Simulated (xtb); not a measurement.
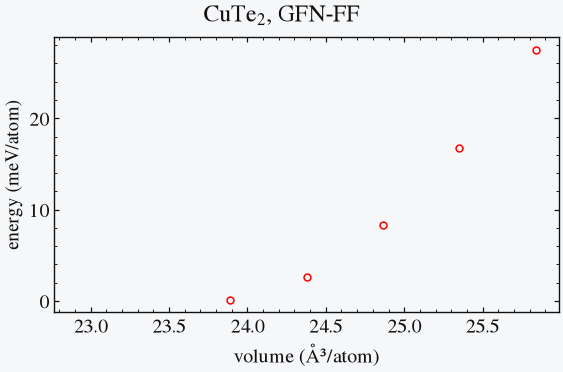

The figure shows the energy against volume for CuTe₂, space group Pa-3 (No. 205).

Cell as given: a = 6.638 Å, b = 6.638 Å, c = 6.638 Å, α = 90.00°, β = 90.00°, γ = 90.00°; 12 atoms.

Computed with xtb 6.7.1: interatomic potential or force field; energies at scaled volumes of the given cell, shape and fractions fixed, counted from the fit's minimum, third-order Birch-Murnaghan fit.

| setting | value |
| --- | --- |
| method | GFN-FF |
| potentials | GFN FF |

The points at volume 22.91 Å³/atom and 23.40 Å³/atom are left out of the plot. What values does the calculation give there?

```json
{"volume (Å³/atom)": "22.91", "energy (meV/atom)": "6.01"}
{"volume (Å³/atom)": "23.40", "energy (meV/atom)": "1.07"}
```

Note: periodic GFN-FF energy per atom depends on the supercell; the atomic fractions, and in a volume scan the shape, are frozen while scaling, which makes layered, chain and framework solids too stiff.

Cost: the xtb run behind this took 0.45 s (wall time) on one thread of Intel Xeon Platinum 8488C (Sapphire Rapids). The command was `xtb POSCAR --gfnff --grad`. The host was shared, so the time is rough.
